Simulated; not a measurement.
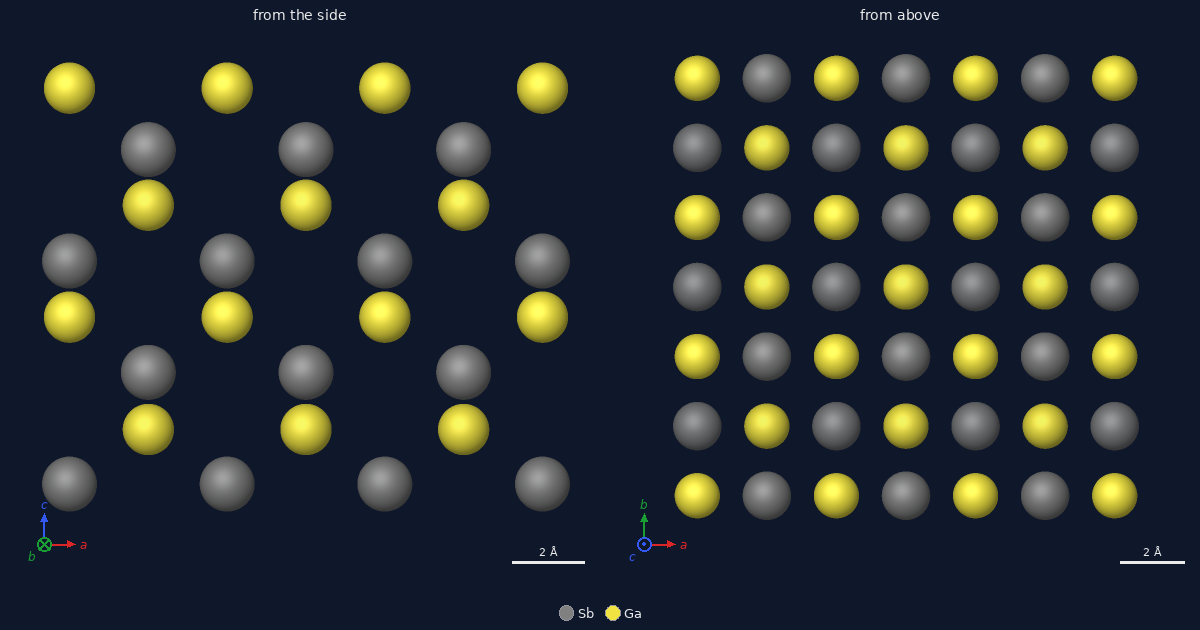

A spheres-only picture of a periodic slab, seen from the side and from above. The surface normal points up in side views; the vacuum is left out. 3×3 cells are drawn in the plane, with atoms at the edges repeated.

The cell holds 4 Ga, 4 Sb. The slab was cut from bulk GaSb (F-43m).

### How is each face terminated?

The top face ends in Ga, the bottom face in Sb. The faces differ, so the slab can carry a dipole.

### What is the slab's thickness, atom centre to atom centre?

About 11 Å from the lowest to the highest atom.

### Go down through the slab and list the planes.

Eight planes: Ga / Sb / Ga / Sb / Ga / Sb / Ga / Sb.

### Which (hkl) is this?

(1 0 0).

Theory: DFT PBE, scalar-relativistic, plane waves, PAW. Numerical settings: wavefunction cutoff 420 eV, an 8×8×1 k-point grid, Gaussian smearing of 0.1 eV, no spin polarisation.

### What is the work function on either side?

4.37 eV at the top and 5.19 eV at the bottom.

The model was built from a structure based on an entry of the Crystallography Open Database, from which, or from its relaxed cell, a slab was cut. The atoms were relaxed in a fixed cell with the program, DFT PBE, scalar-relativistic, plane waves, PAW.

Time and hardware: the PBE relaxation behind this (8 atoms in its input) took 2.9 min of wall time on one thread of Intel Xeon 6975P-C (Granite Rapids), with a peak memory of 0.98 GiB. Launch command: `dft run input.yaml --threads 1 --pin off --max-ram 2560MiB --backend cpu --events-out ev --progress --plain --runs-dir out`. The host was shared, so the time is rough. The program was a development build.
